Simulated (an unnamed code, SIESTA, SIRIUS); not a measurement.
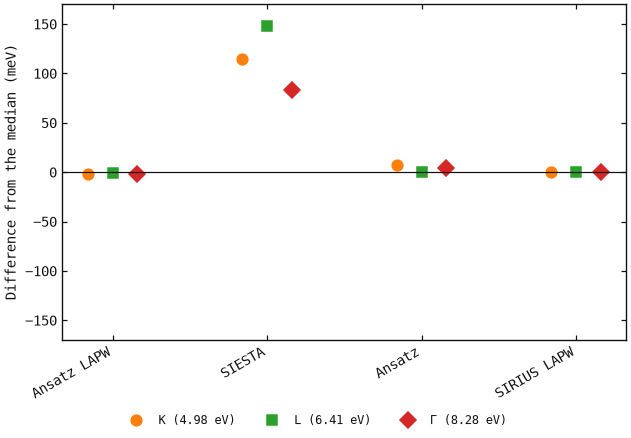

Lowest conduction level at each named k point, counted from the valence-band top at Γ, for wurtzite BN, space group P6_3mc, 4 atoms in the cell; a = 2.554 Å, c = 4.227 Å (hexagonal axes). Four runs by three programs used PBEsol (no spin polarisation, no spin-orbit coupling) on the same cell and 12×12×6 k mesh. The plot shows each result less the median of the plane-wave and all-electron runs, which the legend gives.

Q: How well do the programs agree?

A: The plane-wave and all-electron programs (unnamed code, SIRIUS LAPW and unnamed-code LAPW) agree within 10 meV at these points. SIESTA departs by up to +148 meV (at L). At a point that isn't plotted the departure is larger: +252 meV for SIESTA at H.

```
    program          kind  valence electrons  K (eV)  L (eV)  Γ (eV)
unnamed-code LAPW  all-electron                  –   4.977   6.406   8.274
     SIESTA   local basis                 16   5.094   6.555   8.359
    unnamed   plane waves                 16   4.986   6.407   8.280
SIRIUS LAPW  all-electron                  –   4.979   6.407   8.276
```

Settings. all-electron LAPW, Fermi-Dirac smearing of 0.05 eV (unnamed code). PseudoDojo 0.4 standard (PBEsol files), DZP (energy shift 0.003 Ry) basis, Fermi-Dirac smearing of 0.05 eV (SIESTA). Unnamed-code PAW, 420 eV cutoff, fixed occupations (unnamed code). all-electron FP-LAPW, Fermi-Dirac smearing of 0.05 eV (SIRIUS 7.12.0).

LDA, GGA and most meta-GGA functionals understate gaps. The usual form of BN is layered hexagonal. The unnamed code: the PAW data sets were made with another functional. SIESTA: the basis of atomic orbitals isn't converged, which shifts gaps and empty levels.

Timing (inputs of 4 atoms), wall time: PBEsol single point in the unnamed code, 23 s on 2 threads. Time covers all that its run computed. The hosts were shared, and the unnamed code was a development build.
